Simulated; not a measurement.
System: AlBiO3, space group R3c, 10 atoms in the cell.

```cif
data_structure
_symmetry_space_group_name_H-M 'P 1'
_symmetry_Int_Tables_number 1
_cell_length_a 5.4524
_cell_length_b 5.4524
_cell_length_c 5.5151
_cell_angle_alpha 119.625
_cell_angle_beta 119.625
_cell_angle_gamma 60.000
_cell_volume 116.59
loop_
_atom_site_label
_atom_site_type_symbol
_atom_site_fract_x
_atom_site_fract_y
_atom_site_fract_z
_atom_site_occupancy
Bi1 Bi 0.00000 0.00000 0.00000 1
Bi2 Bi 0.50000 0.50000 0.50000 1
O1 O 0.49070 0.43540 0.87430 1
O2 O 0.94820 0.49070 0.87430 1
O3 O 0.43540 0.94820 0.87430 1
O4 O 0.44820 0.93540 0.37430 1
O5 O 0.93540 0.99070 0.37430 1
O6 O 0.99070 0.44820 0.37430 1
Al1 Al 0.22220 0.22220 0.66660 1
Al2 Al 0.72220 0.72220 0.16660 1
```

Method: DFT with PBE, PAW plane waves, no spin polarisation, 6×6×6 k mesh, 420 eV cutoff, Fermi-Dirac smearing of 0.1 eV.

What does the calculation give for the electronic structure? The path is Γ–T–H2–H0–L–Γ–S0–S2–F–Γ.

A semiconductor. The gap along this path is 2.79 eV and indirect, from the valence-band top at Γ to the conduction-band bottom at F; the smallest direct gap is 3.00 eV, at F. The top valence level at Γ is a single band, not degenerate (spin aside). The direct gaps are 4.10 eV at T, 4.38 eV at H0 and 3.86 eV at S0.

Spin-orbit coupling is left out, which matters for Bi.

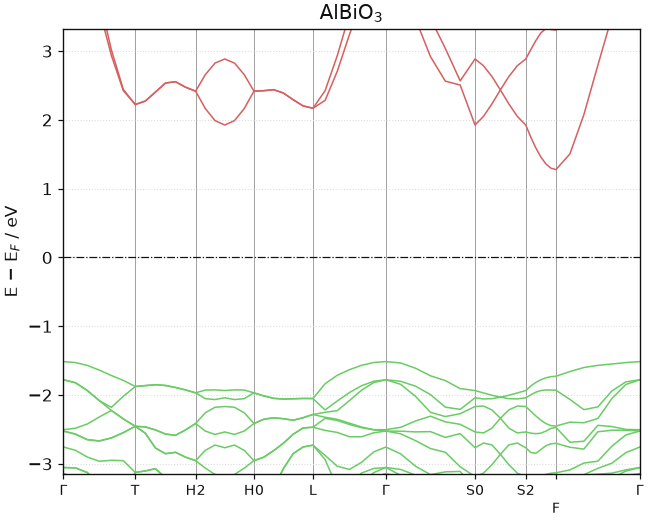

Band structure. Energies are counted from the Fermi level. The path runs straight from each named point to the next. The path has few k points, so lines between them are rough.

Timing: the run behind this (10 atoms in its input) took 2 min on one thread (processor not recorded). The program was a development build.
